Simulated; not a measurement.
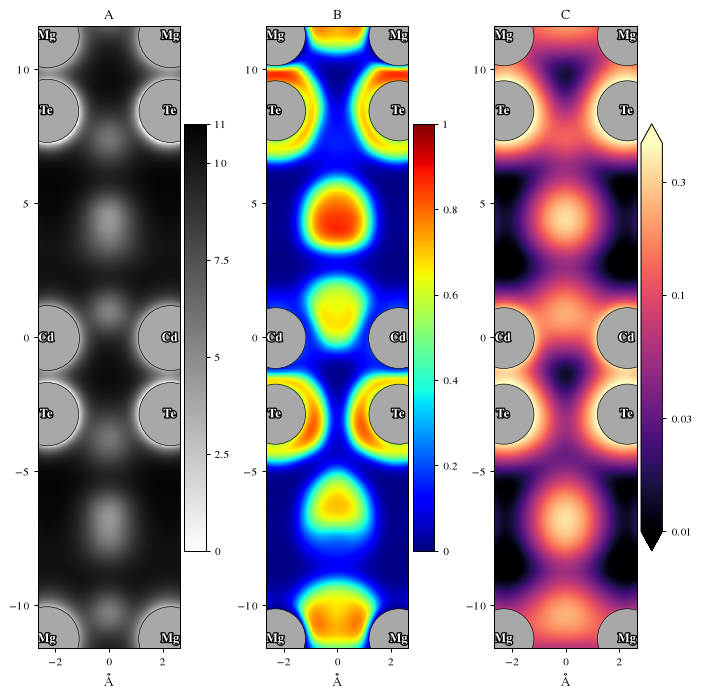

MgCdTe₂: 3 fields on the (100) plane of the conventional cell, with unlabelled colour scales. Grey discs cover the atomic cores.

Space group R3m; a structure from a database of computed crystals, not necessarily the ambient phase; started from the database structure prototype, which need not be the ambient phase.

Level of theory: DFT, PBE0, plane waves, PAW.

```yaml
crystal:
  lattice:
    - [4.61022, 0.00000, 0.00000]
    - [-2.30511, 3.99256, 0.00000]
    - [0.00000, 0.00000, 22.50118]
  atoms:
    - { symbol: Mg, position: [0.33333, 0.66667, 0.16750] }
    - { symbol: Mg, position: [0.00000, 0.00000, 0.50084] }
    - { symbol: Mg, position: [0.66667, 0.33333, 0.83417] }
    - { symbol: Cd, position: [0.66667, 0.33333, 0.33283] }
    - { symbol: Cd, position: [0.33333, 0.66667, 0.66616] }
    - { symbol: Cd, position: [0.00000, 0.00000, 0.99950] }
    - { symbol: Te, position: [0.66667, 0.33333, 0.20664] }
    - { symbol: Te, position: [0.33333, 0.66667, 0.53997] }
    - { symbol: Te, position: [0.00000, 0.00000, 0.87331] }
    - { symbol: Te, position: [0.33333, 0.66667, 0.04303] }
    - { symbol: Te, position: [0.00000, 0.00000, 0.37636] }
    - { symbol: Te, position: [0.66667, 0.33333, 0.70970] }
```

Q: Match the panels to the quantities (electron localisation function, electrostatic potential energy of an electron and valence pseudo-density).

A: Panel A: electrostatic potential energy of an electron (low next to the atoms, rising into the space between them). Panel B: electron localisation function. Panel C: valence pseudo-density. From the grid: Mg–Te (2.80 Å): ρ is about 0.32 e/Å³ halfway; the ELF peaks at about 0.90 in the valence shell of Te, 1.4 Å from its nucleus, and is about 0.90 at the midpoint. Cd–Te (2.84 Å): ρ is about 0.33 e/Å³ halfway; the ELF peaks at about 0.70 in the valence shell of Te, 1.2 Å from its nucleus, and is about 0.50 at the midpoint.

Timing: the PBE0 single point behind this (4 atoms in its input) needed 4.6 min of wall time on 2 threads of Intel Xeon Platinum 8259CL (Skylake/Cascade Lake), with a peak memory of 1.8 GiB. The command was `dft run input.yaml --threads 2 --pin off --max-ram 2211MiB --backend cpu --events-out ev --progress --plain --runs-dir out`. The host was shared with other jobs. The program was a development build.
